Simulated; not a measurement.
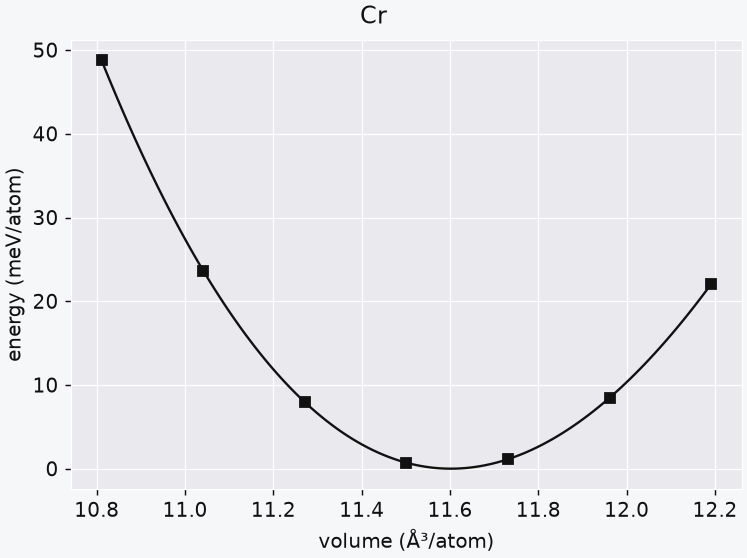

Plotted: energy against volume for Cr, space group Cmcm (No. 63).

Structure:
```
Cr
1.0
     1.14705   -2.46703    0.00000
     1.14705    2.46703    0.00000
     0.00000    0.00000    4.06431
Cr
2
Direct
  0.87053 0.12947 0.75000
  0.12947 0.87053 0.25000
```

Computed with an electronic-structure code: plane-wave DFT, collinear spins; energies at scaled volumes of the given cell, shape and fractions fixed, counted from the fit's minimum, third-order Birch-Murnaghan fit. Level: r2SCAN, collinear spin.

```tsv
setting	value
k mesh	13×13×7
occupations	Fermi–Dirac
smearing width	0.05 eV
potentials	built-in PAW
wave cutoff	500 eV
density cutoff	2000 eV
```

This calculation gives: equilibrium volume 11.60 Å³/atom and bulk modulus 257 GPa.

Now the level changes from r2SCAN to LDA. The second calculation uses wave cutoff 420.0 eV. What happens?

The equilibrium volume falls from 11.60 to 11.10 Å³/atom (−4.3 %) and the bulk modulus rises from 257 to 279 GPa (+8.6 %).

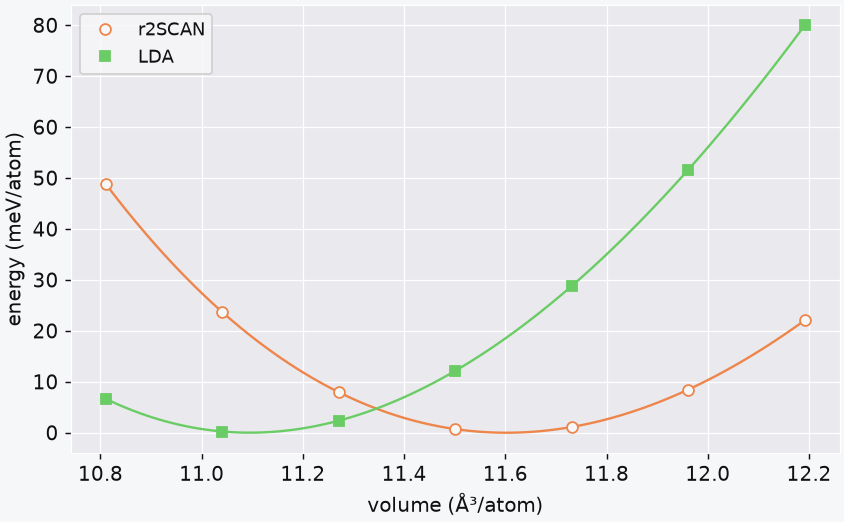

The two results together.

For r2SCAN, limits of the calculation: state may lie high; the atomic fractions, and in a volume scan the shape, are frozen while scaling, which makes layered, chain and framework solids too stiff.

For LDA, limits of the calculation: the atomic fractions, and in a volume scan the shape, are frozen while scaling, which makes layered, chain and framework solids too stiff.

V0 and the bulk modulus come from third-order Birch–Murnaghan fits.

Wall time of the runs with 2 atoms in the input: LDA single point (7 runs), 15 to 19 s each; r2SCAN single point (7 runs), 49 to 63 s each; LDA equation of state, 1.9 min; r2SCAN equation of state, 6.5 min. They ran on 2 threads of Intel Xeon at 2.5 GHz (Skylake/Cascade Lake). This isn't a like-for-like benchmark. The hosts were shared, so the times are rough. The program was a development build.
